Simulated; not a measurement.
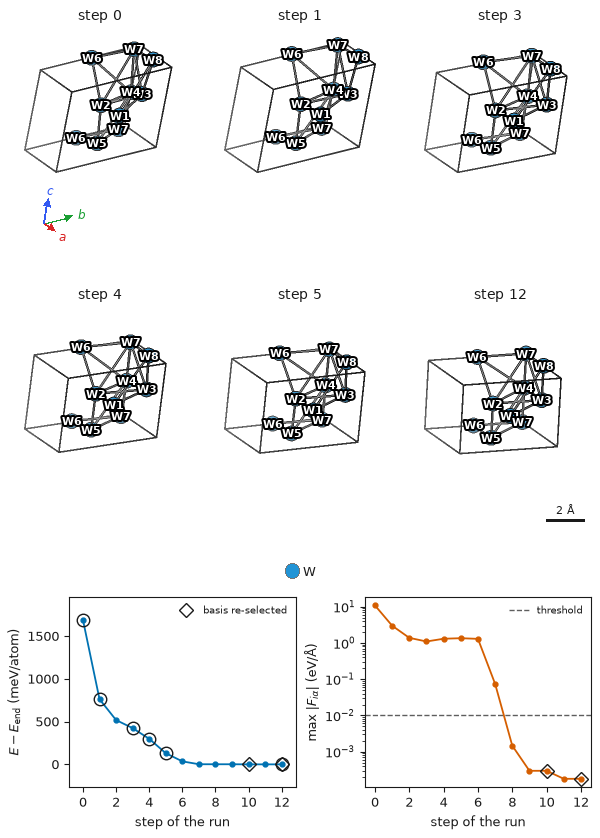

Frames of a relaxation of solid W (set up in P1), marked on the history of the run. A ball-and-stick model of the cell of the calculation, reduced to other axes, seen slightly off an axis. Lengths and directions refer to the drawn axes.

Case: all atoms moved at random, sigma 0.25 Å for each component; relaxed back.

Method: DFT PBE, scalar-relativistic, plane waves, PAW. (plane-wave cutoff 420 eV; k-point mesh 8 × 8 × 8; occupations gaussian; smearing width 0.15 eV; no spin polarisation; cell and atoms relaxed; force threshold 0.01 eV/Å; at most 80 steps)

Describe the path.

Over 10 accepted moves (12 points after the start) the energy falls by 1690 meV per atom. Largest force component: 11 eV/Å at the start, 0.00018 eV/Å at the end. The pressure goes from 49.65 to 0.00 GPa. The SCF was repeated twice at an unchanged geometry on a basis and grid sized afresh for the cell, which shifted the energy by 1.2 meV per atom at most. The atom that moves furthest relative to the cell is W1 (0.46 Å along [1 −1 0]). Cell: a 5.709 → 6.366 Å (+11.5 %), b = c 5.709 → 5.513 Å (−3.4 %), α 60.0° → 70.5°, β 60.0° → 54.7°, γ 60.0° → 54.7°. Volume −2.0 %. Among the contacts that change: W4–W5 4.842 → 3.183 Å, W2–W7 4.634 → 3.183 Å, W1–W8 4.615 → 3.183 Å, W3–W6 4.171 → 3.183 Å. New near contacts form: W3–W6 (4.17 → 3.18 Å). The space group (tolerance 0.01 Å) goes from P1 (No. 1) to Im-3m (No. 229). Cost: 7.1 min on 2 threads of AMD EPYC 9R45 96-Core Processor (Zen 5) (shared host), peak memory 1.7 GiB. Energy changes below include the shifts from bases selected anew. From step 0 to 1: W3 moves most (0.20 Å), volume +8.5 %, energy −928 meV per atom. From step 1 to 3: W3 moves most (0.28 Å), volume −9.4 %, energy −339 meV per atom. From step 3 to 4: W5 moves most (0.05 Å), volume +0.2 %, energy −125 meV per atom. From step 4 to 5: W5 moves most (0.08 Å), volume −0.6 %, energy −168 meV per atom. From step 5 to 12: W8 moves most (0.14 Å), energy −131 meV per atom.
